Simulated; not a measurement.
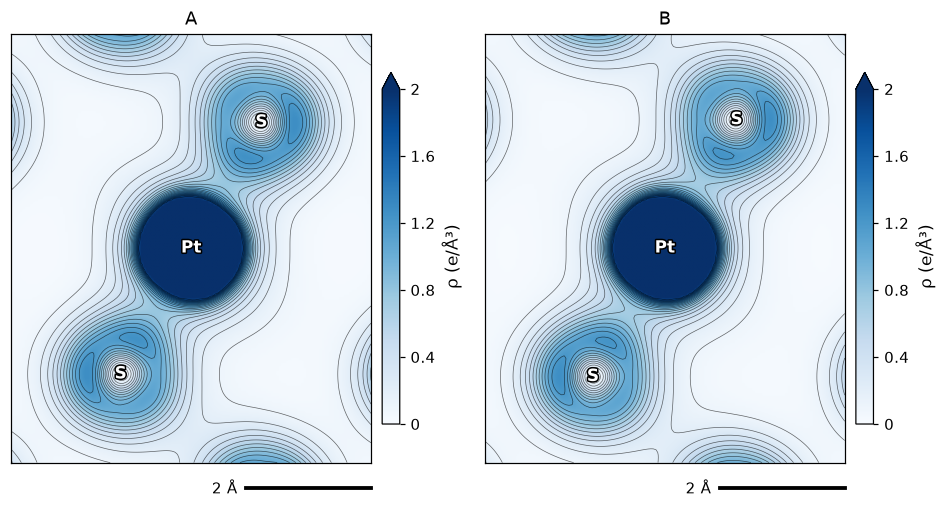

PtS$_{2}$. The valence pseudo-density of two cells that differ in size, on the (110) plane of each (indices in the axes of the calculation cell), at one length scale and on one colour scale; one has 17.5 and the other 18.6 Å³ an atom.

Method: Kohn-Sham DFT of a periodic cell, PBE, built-in PAW.

Core electrons are frozen (PAW), and the valence fields are smoothed inside the atomic spheres.

The larger cell:

```yaml
crystal:
  lattice:
    - [3.56667, 0.00000, 0.00000]
    - [-1.78333, 3.08882, 0.00000]
    - [0.00000, 0.00000, 5.07217]
  atoms:
    - { symbol: Pt, position: [0.00000, 0.00000, 0.00000] }
    - { symbol: S, position: [0.66667, 0.33333, 0.77300] }
    - { symbol: S, position: [0.33333, 0.66667, 0.22700] }
```

The smaller cell: a = 3.495 Å, b = 3.495 Å, c = 4.971 Å, α = 90.00°, β = 90.00°, γ = 120.00°.

**Which panel shows the smaller cell, and what does the compression change?**

Panel A is the smaller cell, by 6 % in volume. From the larger cell to the smaller, the shortest Pt–S contact goes from 2.36 to 2.31 Å, and the density at its midpoint from 0.71 to 0.78 e/Å³; the pressure goes from 8 to 19 GPa; the Kohn–Sham gap goes from 1.00 eV to 1.1 eV.

Time and hardware: of two timed runs behind this (PBE single point; inputs of 3 atoms), the shorter took 2.6 s of wall time and the longer 2.9 s, on 2 threads of Intel Xeon at 2.7 GHz. Launch command: `dft run input.yaml --threads 2 --pin off --max-ram 5632MiB --backend cpu --events-out ev --progress --plain --runs-dir out`. The hosts were shared, so the times are rough. The program was a development build.
